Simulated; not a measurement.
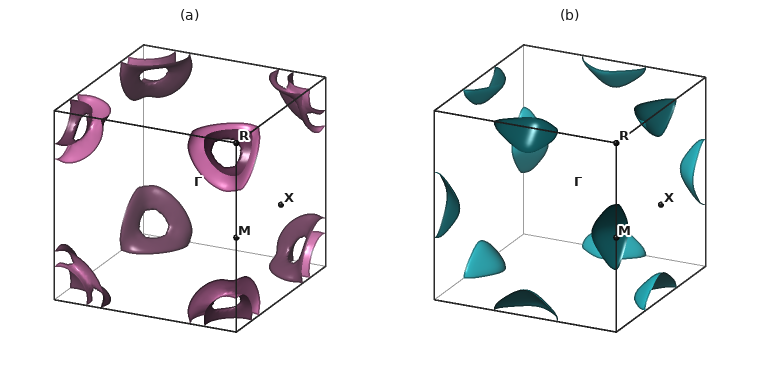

A computed Fermi surface in the first Brillouin zone. Each panel holds one band. The brighter face of a sheet looks towards empty states.

Which Bravais lattice has this zone?

Answer. Simple cubic.

What do the sheets look like?

Answer. Panel (a): one hole pocket in a ring or shell around R (2.8 % of the zone).
Panel (b): three electron pockets centred at M (each 0.94 % of the zone).
A pocket cut by a face of the zone is counted once with the part on the opposite face.

The surface was computed for GaIr (Pm-3m); other compounds with the same structure and electron count can look alike.

Method: DFT PBE, spin-orbit coupling, plane waves, PAW; levels and slopes on a dense k mesh at the converged density. Non-magnetic. With an inversion centre and no moment every band is doubly degenerate; a pair is shown and named once. The levels come from a k mesh of 28×28×28 points. Unrelaxed database geometry (residual pressure 13 GPa). Sheets, masses and frequencies are those of this strained cell.

Necks and pockets thinner than about two mesh steps aren't resolved, so separate pockets may in truth be joined.

Cost: the run behind this (2 atoms in its input) needed 80 s of wall time on one thread of Intel Xeon 6975P-C (Granite Rapids), with a peak memory of 1 GiB. Command: `dft run input.yaml --threads 1 --pin off --max-ram 3072MiB --backend cpu --events-out ev --progress --plain --runs-dir out`. The host was shared, so the time is rough. The program was a development build.
